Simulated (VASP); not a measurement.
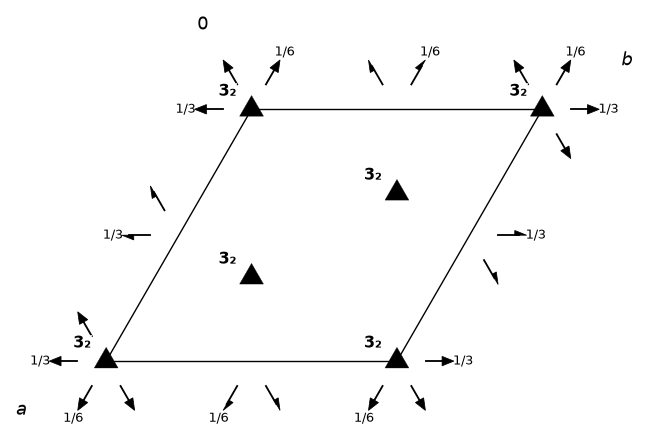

Symmetry elements of a space group, projected down c, computed from the operations of a computed or model structure of composition Te.

Graphical symbols as in the International Tables (origin upper left, heights as fractions; handed screw axes are marked by their printed symbols).

Which space group is it?

Answer. No. 154, P3_221; primitive trigonal (hexagonal lattice), point group 32, 6 general positions a cell.

List the elements shown.

Answer. 3₂ axes along c at (0, 0), (1/3, 2/3), (2/3, 1/3); 2 axes along [1 1 0] at height 0; 2 axes along a at height 1/6; 2 axes along b at height 1/3; 2₁ axes along [1 1 0] at height 0; 2₁ axes along a at height 1/6; 2₁ axes along b at height 1/3. Heights repeat every half period; positions are (a, b) fractions, modulo 1.

Timing: the PBE single point behind this (3 atoms in its input) took 23 s on one MPI rank of AMD EPYC 9R45 (Zen 5). Launch command: `mpirun -np 1 vasp_std > vasp.out`. The host was shared, so the time is rough.
